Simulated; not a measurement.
# NbN: what the electrons do

Space group P-6m2; the calculation finds a residual pressure of about 17 GPa at this fixed cell. So large a residual pressure suggests that the database cell is idealised or belongs to other conditions.

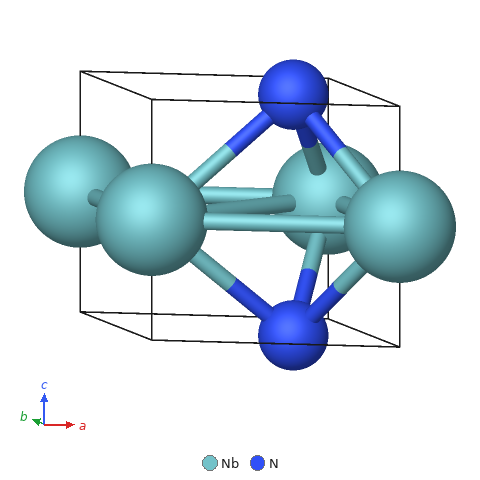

The conventional cell.

```
Nb N
1.0
     2.94000    0.00000    0.00000
    -1.47000    2.54611    0.00000
     0.00000    0.00000    2.79000
Nb N
1 1
Direct
  0.00000 0.00000 0.50000
  0.66667 0.33333 0.00000
```

Theory: DFT PBE, scalar-relativistic, plane waves, PAW.

Core electrons are frozen (PAW), so the maps are meaningful between the atoms, not at the nuclei.

## 1. Bonding charge

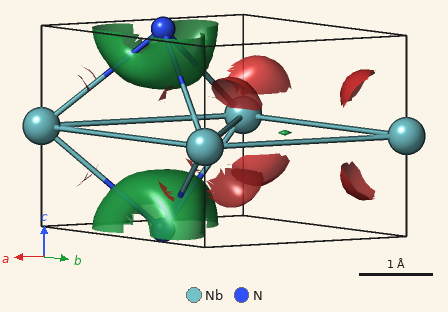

*Deformation density (self-consistent density less superposed neutral spherical atoms): green surfaces at +0.1 and red ones at −0.1 e/Å³, in the conventional cell seen at an oblique angle (the regions close to the nuclei are left out). Cores are masked to 1.0 Å (Nb) and 0.6 Å (N).*

> What does the deformation density say about the bonding?

N–Nb (2.20 Å): Δρ is about zero at the midpoint (close to a masked core, so read it with care).
- Nb–Nb (2.79 Å): Δρ is +0.03 e/Å³ at the midpoint.
- Over the whole cell, outside the masked cores, the largest gain lies at the edge of the masked core of N, and the largest loss lies at the edge of the masked core of Nb.
- In all about 0.31 e an atom is rearranged against the free atoms.
- Bader charges: Nb +1.53 and N −1.53 e.

## 2. States by energy

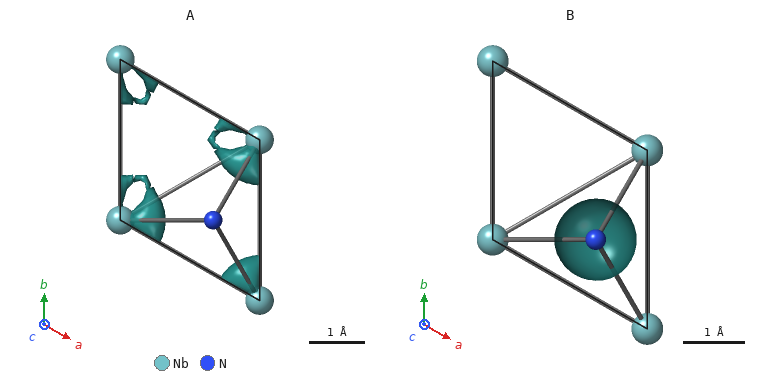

NbN: densities of the states in two energy windows, as isosurfaces (each at a level of its own) in the conventional cell.

> Match the panels to the energy ranges (zero at the Fermi level): −17.0 to −14.4 eV and −1.2 to 0.0 eV.

Panel A: −1.2 to 0.0 eV, the filled states just under the Fermi level, mainly Nb 4d (85 %) and N 2p (10 %).
Panel B: −17.0 to −14.4 eV, a separate group of bands (semicore or deep states), mainly N 2s (70 %), Nb 4d (20 %) and Nb 5s (10 %).
The characters are Löwdin shares on a minimal set of atomic orbitals.

## 3. Moving an atom

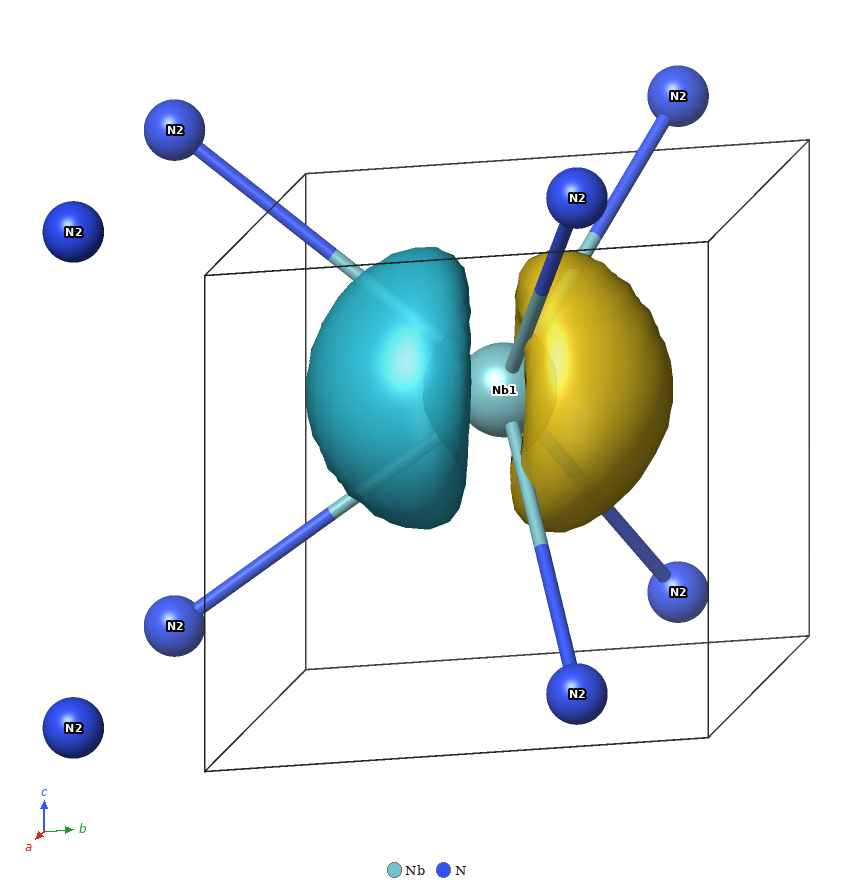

NbN: one atom of the 2-atom cell (and its periodic copies) was moved a little. Density after less density before, yellow at +0.4 and cyan at −0.4 e/Å³, seen slightly off an axis; cell a = 2.94 Å, b = 2.94 Å, c = 2.79 Å, α = 90.00°, β = 90.00°, γ = 120.00°. The lobes lie largely inside the PAW sphere, where the density is a smoothed one.

> Which atom moved, and which way?

Nb1 moved towards the yellow lobe, to the right in the picture. In the run the shift was 0.15 Å roughly along [0 1 0] in the axes of the cell drawn.

> What restoring force does the calculation give for this move?

The force on it changes by 1.89 eV/Å along the move, against it: a stiffness of about 13 eV/Å² for this sublattice shift.

## 4. Doping

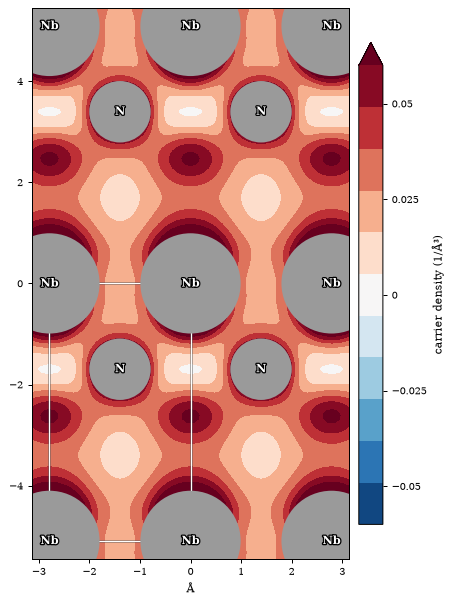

Where the extra electron sits when 0.25 electron is added to the 2-atom cell of the calculation (uniform compensating background, atoms fixed); the change of density for each carrier, counted positive where the carrier is: a map on the (110) plane of the conventional cell, with grey discs over the atomic cores. Cores are masked to 1.0 Å (Nb) and 0.6 Å (N).

> Describe the change of density.

Summed over atomic cells sized by the Bader volumes, the added electron divides as Nb about 65 % and N about 35 %; the most favoured element is Nb, which fills 55 % of the volume.
- Over the whole cell, outside the cores, it is densest at the edge of the masked core of Nb.
- The counter-flow of charge adds up to under 0.1 e for each carrier.
- These are shares of the net change, screening included; the states that take the carrier can be more concentrated.
- This is very heavy doping, far beyond the dilute limit.

## 5. Putting it together

Charge passes from Nb (Pauling electronegativity 1.60) to N (3.04), the direction that the scale predicts; the Bader charges fall short of whole formal charges, as they usually do.

Run times: 4 timed runs behind this (inputs of 2 atoms) took 3.8 to 38 s of wall time each, on one thread of AMD EPYC 7R43 (Zen 3). Launch command: `dft run input.yaml --threads 1 --pin off --max-ram 2560MiB --backend cpu --events-out ev --progress --plain --runs-dir out`. The hosts were shared, and the program was a development build.
